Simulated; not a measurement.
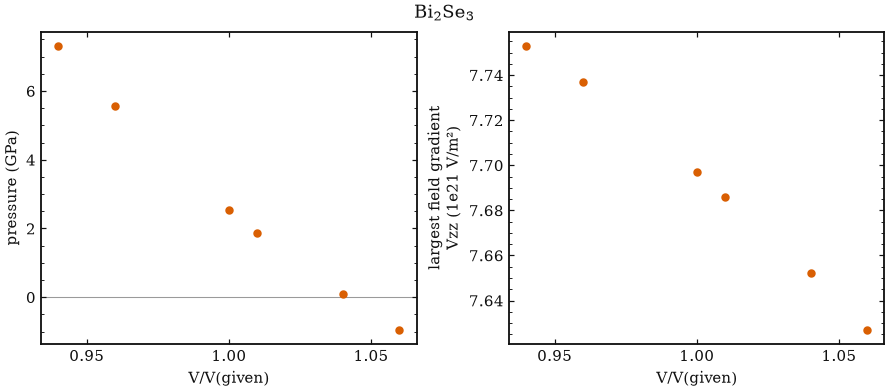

The plot gives the computed pressure and largest field gradient Vzz against V/V(given) for Bi₂Se₃, space group R-3m (No. 166).

The given structure:
```xyz
5
Lattice="2.0715 1.1960 9.5453 -2.0715 1.1960 9.5453 0.0000 -2.3920 9.5453" Properties=species:S:1:pos:R:3 pbc="T T T"
Bi    0.0000    0.0000   11.4773
Bi    0.0000    0.0000   17.1587
Se    0.0000    0.0000    0.0000
Se    0.0000    0.0000    6.0622
Se    0.0000    0.0000   22.5738
```

Calculation: periodic Kohn-Sham DFT of a crystal at fixed atoms, scaled to the stated factor times the given cell; pressure positive in compression. Level: PBE, no spin-orbit coupling.

| setting | value |
| --- | --- |
| method | all-electron PAW |
| relativity | scalar |
| k mesh | 6×6×6 |
| occupations | Fermi–Dirac |
| smearing width | 0.03 eV |
| nucleus | Gaussian |

V(given) is 28.38 Å³/atom.

The points at V/V(given) 0.98, 0.99 and 1.02 are left out of the plot. What values does the calculation give there?

| V/V(given) | pressure (GPa) | largest field gradient Vzz (1e21 V/m²) |
| --- | --- | --- |
| 0.98 | 3.961 | 7.718 |
| 0.99 | 3.228 | 7.708 |
| 1.02 | 1.247 | 7.675 |

Caveats: field gradient without spin-orbit coupling on heavy atoms; no spin-orbit coupling on heavy atoms; small gap, it may come from the mesh; the atomic fractions, and in a volume scan the shape, are frozen while scaling, which makes layered, chain and framework solids too stiff.

Time and hardware: 9 timed runs behind this (inputs of 5 atoms) needed 5.7 to 26 s of wall time each (median 10 s), on 2 threads of various Arm Neoverse and Intel Xeon processors. Launch command: `dft run input.yaml --threads 2 --pin off --max-ram 6144MiB --backend cpu --events-out ev --progress --plain --runs-dir out`. The hosts were shared, so the times are rough. The program was a development build.
